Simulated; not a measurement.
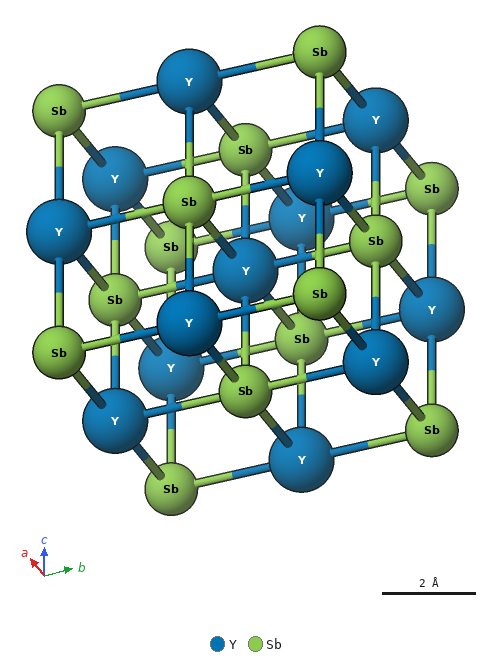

Phonons of a crystal of YSb, space group Fm-3m (No. 225), at the zone centre. The picture is a ball-and-stick view of the conventional cell (4 times the calculation's cell), seen from a free direction. Lengths and directions refer to the drawn axes.

Theory: DFT PBEsol, scalar-relativistic, plane waves, PAW. Settings: plane-wave cutoff 420 eV; k-point mesh 12 × 12 × 12; occupations fermi dirac; smearing width 0.15 eV; no spin polarisation.

The frequencies depend somewhat on the k-mesh and the smearing.

List the optical modes.

The calculation's cell holds 2 atoms, so there are 3 optical modes, in 1 level. The optical modes span T₁u. No level is unstable.

```json
{"level": "1", "symmetry": "T₁u", "frequency (cm⁻¹)": "170", "activity": "infrared-active"}
```

In this calculation the crystal has no gap, so free carriers would screen its infrared response.

The modes drawn as arrows (one member of each degenerate set):

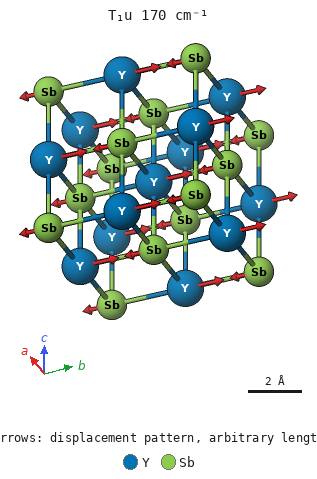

Run time: a run of the PBEsol phonon calculation behind this took 44 s (wall time) on one thread of Arm Neoverse V1, with a peak memory of 0.75 GiB. Command: `dft run input.yaml --threads 1 --pin off --max-ram 3072MiB --backend cpu --events-out ev --progress --plain --runs-dir out`. The host was shared, so the time is rough. The program was a development build.
